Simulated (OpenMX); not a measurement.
# A series of single points on ScB2

System: ScB2 (3 atoms in the cell).
Method: Kohn-Sham DFT of a periodic cell, PBE, OpenMX 2013 PBE set, no spin polarisation (OpenMX 3.8.5).

The 7 runs differ only in the geometry, by an even scaling of the cell at fixed fractional positions. The structure derives from an entry of the Crystallography Open Database.

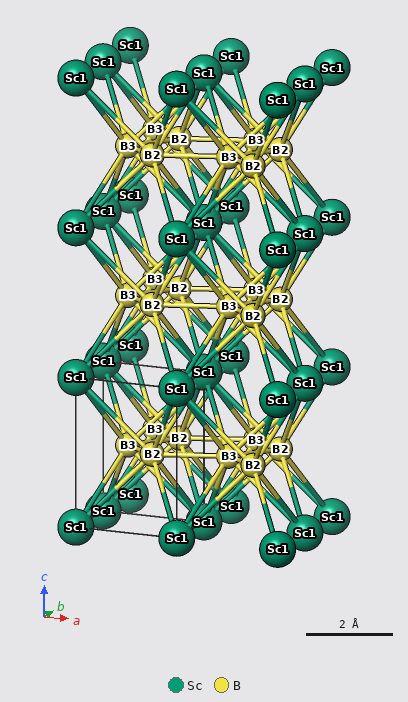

Figure 1. The structure of run 4 (ball-and-stick view of the cell of the calculation, repeated 2 × 2 × 3, seen slightly off an axis; atoms are numbered from 1 in the order of the input).

### Input of run 4
```
System.CurrrentDirectory             ./
System.Name                          ScB2
DATA.PATH                            ./DFT_DATA13
level.of.stdout                      1
level.of.fileout                     0
Species.Number                       2
<Definition.of.Atomic.Species
  Sc  Sc7.0-s3p2d2           Sc_PBE13
  B   B7.0-s2p2d1            B_PBE13
Definition.of.Atomic.Species>

Atoms.Number                         3
Atoms.SpeciesAndCoordinates.Unit     FRAC
<Atoms.SpeciesAndCoordinates
    1  Sc    0.0000000000    0.0000000000    0.0000000000   5.500  5.500
    2  B     0.6666666667    0.3333333333    0.5000000000   1.500  1.500
    3  B     0.3333333333    0.6666666667    0.5000000000   1.500  1.500
Atoms.SpeciesAndCoordinates>

Atoms.UnitVectors.Unit               Ang
<Atoms.UnitVectors
     3.1500000000    0.0000000000    0.0000000000
    -1.5750000000    2.7279800219    0.0000000000
     0.0000000000    0.0000000000    3.5200000000
Atoms.UnitVectors>

scf.XcType                           GGA-PBE
scf.SpinPolarization                 off
scf.ElectronicTemperature            580.226
scf.energycutoff                     400.0
scf.maxIter                          100
scf.EigenvalueSolver                 band
scf.Kgrid                            11 11 9
scf.Mixing.Type                      rmm-diisk
scf.Init.Mixing.Weight               0.05
scf.Min.Mixing.Weight                0.001
scf.Max.Mixing.Weight                0.3
scf.Mixing.History                   25
scf.Mixing.StartPulay                8
scf.criterion                        1.0e-8
scf.stress.tensor                    on
MD.Type                              nomd
```

Command:
```bash
openmx ScB2.dat -nt 1 > ScB2.std
```

Run 6 has the same physical settings and fractional positions; its lattice vectors (Å) are:
```
   3.191452    0.000000    0.000000
  -1.595726    2.763879    0.000000
   0.000000    0.000000    3.566321
```

### Results, with one run withheld

| run | volume per atom (Å³) | free energy per atom, from the lowest run given (meV) |
| --- | --- | --- |
| 1 | 9.478 | 20.63 |
| 2 | 9.679 | 8.13 |
| 3 | 9.881 | 1.41 |
| 4 | 10.083 | 0.00 |
| 5 | 10.284 | 3.38 |
| 6 | 10.486 | ? |
| 7 | 10.688 | 22.72 |

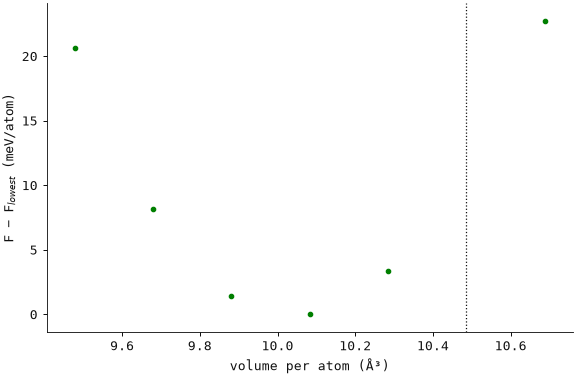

Figure 2. Free energy per atom of the runs given; the dotted line marks run 6.

Estimate the energy of run 6 from the others.

A cubic polynomial in V^(−2/3) (the Birch–Murnaghan form), fitted to the 6 runs given, misses them by at most 0.01 meV per atom. With x = V^(−2/3) − 0.21541 Å⁻², it reads F = −0.0341 + 302.82 x + 2.9489e+05 x² + 8968.1 x³ (meV per atom). At run 6 it gives 11.08 meV per atom, and the run itself gives 11.09. The fit has its minimum at 10.038 Å³ per atom, where V d²F/dV² gives 193 GPa. Cell shape and fractional positions are held, so this is the stiffness under even scaling; the relaxed bulk modulus wasn't computed.

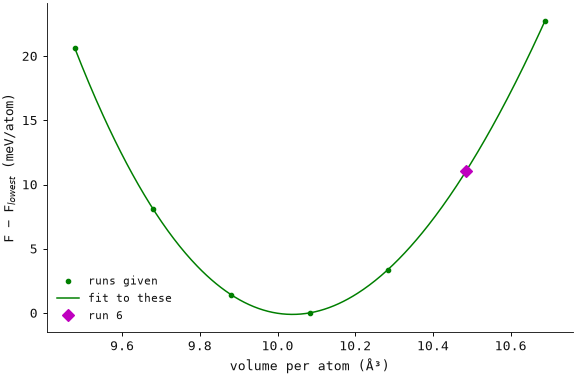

Figure 3. The fit and the withheld run.

### Some lines of the output (run 6)
```
[...]
  Cell_Volume =    212.287415310417 (Bohr^3)
        Total energy (Hartree) at MD = 1
   kloop=0
   kloop=1
   kloop=544
```

Notes: With a small basis of atomic orbitals these values can differ much from converged plane-wave results.

Cost: 7 timed runs behind this (PBE single point; inputs of 3 atoms) took 2.3 to 2.8 min of wall time each (median 2.5 min), on one thread of Arm Neoverse V2. The hosts were shared with other jobs, which can slow a run.
